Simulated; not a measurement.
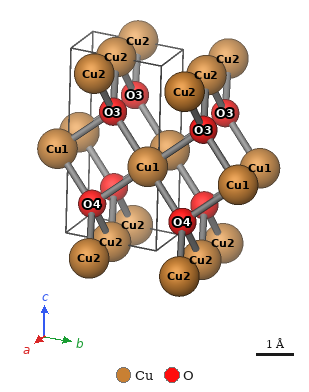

Crystalline CuO (set up in C2/c), before the relaxation. The picture is a ball-and-stick view of the cell of the calculation, repeated 2 × 2 × 1 with one cell outlined, seen slightly off an axis.

The run lets cell and atoms move.

Theory: Kohn-Sham DFT of a periodic cell, PBEsol, built-in PAW.

The input:
```yaml
crystal:
  lattice:
    - [2.34185, -1.7113, 0.0]
    - [2.34185, 1.7113, 0.0]
    - [-0.8500274268, 0.0, 5.0578693947]
  atoms:
    - { symbol: Cu, position: [0.5, 0.0, 0.5] }
    - { symbol: Cu, position: [0.0, 0.5, 0.0] }
    - { symbol: O, position: [0.4184, 0.5816, 0.75] }
    - { symbol: O, position: [0.5816, 0.4184, 0.25] }
hamiltonian:
  xc: pbesol
  pseudopotentials: { kind: paw }
kpoints:
  mp_grid: { grid: [10, 10, 5] }
scf:
  occupations: { method: fermi_dirac, width: 0.05 }
output:
  forces: true
  stress: true
relax:
  f_tol: 0.01
  max_steps: 40
  cell: { stress_tol: 0.05 }
```

Launched with:
```bash
dft run input.yaml --threads 2 --pin off --max-ram 5632MiB --backend cpu --events-out ev --progress --plain --runs-dir out
```

Question: Predict the outcome.

Answer: The energy falls by 0.150 eV per cell of the calculation in 15 accepted moves (21 points after the start). The largest force component goes from 0.36 to under 0.0001 eV/Å. Pressure: −2.72 GPa at the start and 0.00 GPa at the end. The line search rejected the trial step at point 4 of the run, counted from 0. At 5 points the geometry stayed and the basis and grid were re-selected for the new cell (energy shift of 29.7 meV per cell of the calculation at most each time). The largest moves relative to the cell, 0.33 Å, are those of O3 and O4. O3 goes along [1 −1 0]. Cu stays in place. The drawn cell changes as follows: a = b 2.900 → 2.895 Å (−0.2 %), c 5.129 → 5.090 Å (−0.8 %), α 97.7° → 90.0°, β 97.7° → 90.0°, γ 72.3° → 89.8°; the volume changes by +5.2 %. Among the contacts that change: Cu1–O3 1.961 → 1.927 Å. Among the angles between lasting bonds that change: Cu1–O3–Cu2 145.8° → 116.0°, Cu1–O3–Cu2 104.0° → 115.7°, Cu1–O3–Cu2 108.8° → 115.9°. The space group (tolerance 0.01 Å) goes from C2/c (No. 15) to Cccm (No. 66).

The end point in the same view:

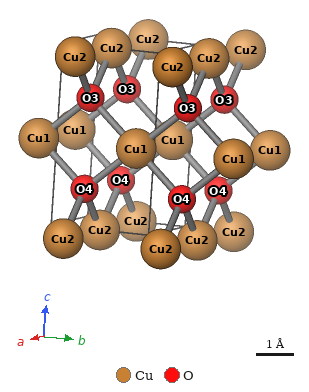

The PBEsol cell relaxation behind this (4 atoms in its input) needed 2.9 min of wall time on 2 threads of Intel Xeon at 2.5 GHz (Skylake/Cascade Lake), with a peak memory of 0.46 GiB. The host was shared, and the program was a development build.
